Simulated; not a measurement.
Consider Te.

The calculation's input:

```
crystal:
  lattice:
    - [2.1471648622, 1.3134001201, 1.5374889135]
    - [-2.402586615, 1.3134001201, 1.8559715169]
    - [-0.1277108764, -2.6268002401, 1.6967302152]
  atoms:
    - { symbol: Te, position: [0.5, 0.5, 0.5] }
basis:
  ecutwfc: 420
kpoints:
  mp_grid: { grid: [15, 15, 15] }
hamiltonian:
  xc: pbe
scf:
  occupations: { method: gaussian, width: 0.15 }
output:
  forces: true
  stress: true
  eigenvalues: true
  write_density: true
  write_potential: true
  elf: true
  volumetric_format: npy
```

Run with:

```sh
dft run input.yaml --threads 1 --pin off --max-ram 2048MiB --backend cpu --events-out ev --progress --plain --runs-dir out
```

Below, planes, directions and counts refer to the conventional cell (a = 2.95 Å, b = 3.13 Å, c = 3.31 Å, α = 89.97°, β = 86.59°, γ = 83.06°).

Space group P-1; a structure from a database of computed crystals, not necessarily the ambient phase; changed on purpose from its base cell (engineering shear strain xz -0.1400, normal strain along z -0.0700); computed pressure about 5 GPa in this cell.

All numbers below come from an electronic-structure code, DFT PBE, scalar-relativistic, plane waves, PAW.

### What will maps of the valence pseudo-density and electron localisation function show?

Te–Te (2.95 Å): ρ is about 0.34 e/Å³ halfway; the ELF peaks at about 0.55 in the valence shell of Te, 1.3 Å from its nucleus, and is about 0.50 at the midpoint.
Te–Te (3.13 Å): ρ at the midpoint is about 0.26 e/Å³; the ELF peaks at about 0.55 in the valence shell of Te, 1.3 Å from its nucleus, and is about 0.45 at the midpoint.

### Does the calculation make it a metal, or give it a gap?

It has no gap at the Fermi level at this level of theory.

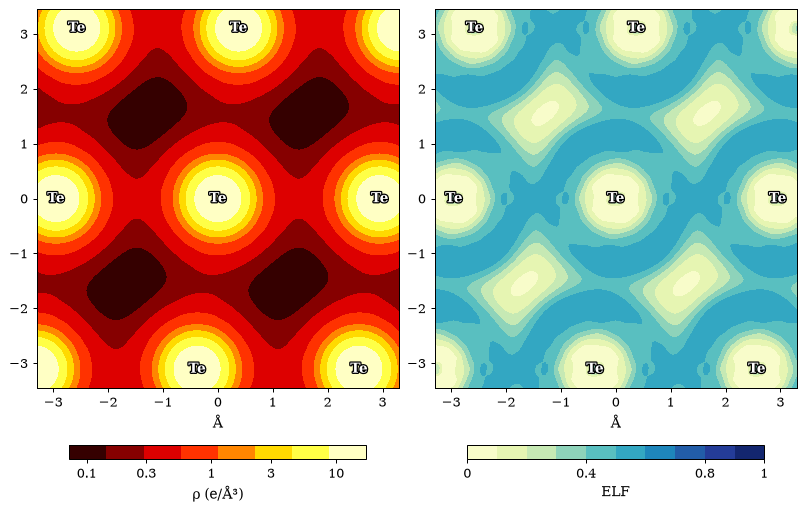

Computed valence pseudo-density and electron localisation function on the (001) plane of the conventional cell, in this order. 

Timing: the PBE single point behind this took 37 s of wall time on one thread of Arm Neoverse V2, with a peak memory of 0.75 GiB. The host was shared, and the program was a development build.
